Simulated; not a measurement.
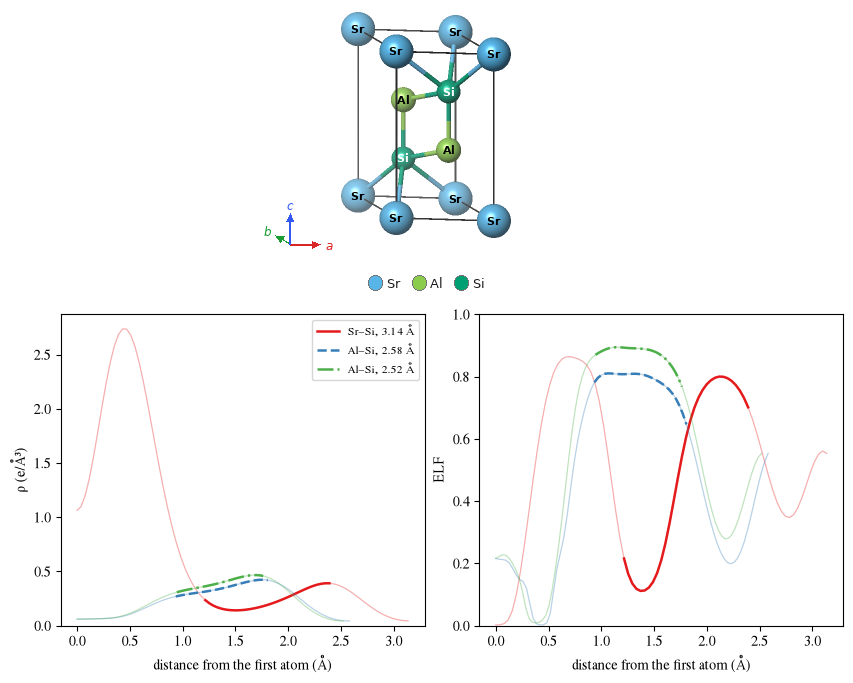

The picture shows: SrAl₂Si₂. Valence pseudo-density and ELF along straight lines between neighbouring atoms. Thin, pale parts lie inside the atomic spheres. The structure is drawn too.

Space group P-3m1; a structure from a database of computed crystals, not necessarily the ambient phase.

These are results of DFT PBEsol, scalar-relativistic, plane waves, PAW, not measurements.

In a PAW calculation such maps are meaningful between the atoms, not at the nuclei.

What can be read from the curves?

Answer. Sr–Si (3.14 Å): ρ at the midpoint is about 0.14 e/Å³; the ELF peaks at about 0.80 in the valence shell of Si, 1.0 Å from its nucleus, and drops to about 0.10 between the two atoms.
Al–Si (2.58 Å): ρ is about 0.33 e/Å³ halfway; the ELF peaks at about 0.80 between the atoms.
Al–Si (2.52 Å): the density is about 0.37 e/Å³ at the midpoint; the ELF peaks at about 0.90 between the atoms.

Cost: the PBEsol cell relaxation behind this (5 atoms in its input) needed 32 s of wall time on 2 threads of Arm Neoverse V1, with a peak memory of 0.49 GiB. The host was shared, so the time is rough. The program was a development build.
